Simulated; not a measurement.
System: Ru (space group P6_3/mmc).

Method: plane-wave DFT, no spin polarisation; energies at scaled volumes of the given cell, shape and fractions fixed, counted from the fit's minimum, third-order Birch-Murnaghan fit. All runs: no spin polarisation.

Settings that differ: PBE: density cutoff 2610 eV, wave cutoff 653 eV, k mesh 11×11×6, occupations Gaussian, potentials SPMS NC, smearing width 0.025 eV; PBEsol: density cutoff 7200 eV, wave cutoff 1800 eV, k mesh 11×11×6, occupations Fermi–Dirac, potentials JTH PAW, smearing width 0.05 eV; r2SCAN0: density cutoff 2000 eV, wave cutoff 500 eV, k mesh 6×6×3, occupations Fermi–Dirac, potentials built-in PAW, smearing width 0.05 eV.

What does the calculation give for the energy against volume, with one curve for each functional? The cases: PBE; PBEsol; r2SCAN0.

The fitted equilibrium volumes, smallest first, are r2SCAN0 13.093, PBEsol 13.315, PBE 13.793 Å³/atom. The fitted bulk moduli, smallest first, are PBE 312.7, PBEsol 344.8, r2SCAN0 384.0 GPa.

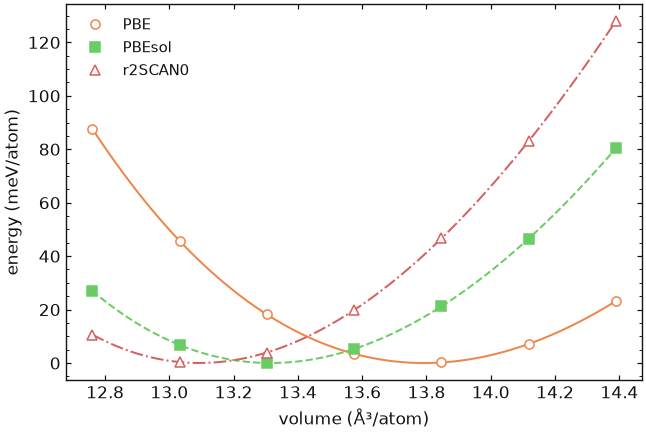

Keep in mind: coarse k mesh (r2SCAN0); the atomic fractions, and in a volume scan the shape, are frozen while scaling, which makes layered, chain and framework solids too stiff.

Wall time of the runs with 2 atoms in the input: PBE equation of state, 12 s; r2SCAN0 single point (7 runs), 10 to 22 s each; PBEsol equation of state, 43 s; r2SCAN0 equation of state, 2.3 min. They ran on 2 threads of Arm Neoverse V1. This isn't a like-for-like benchmark. The hosts were shared with other jobs. The program was a development build.
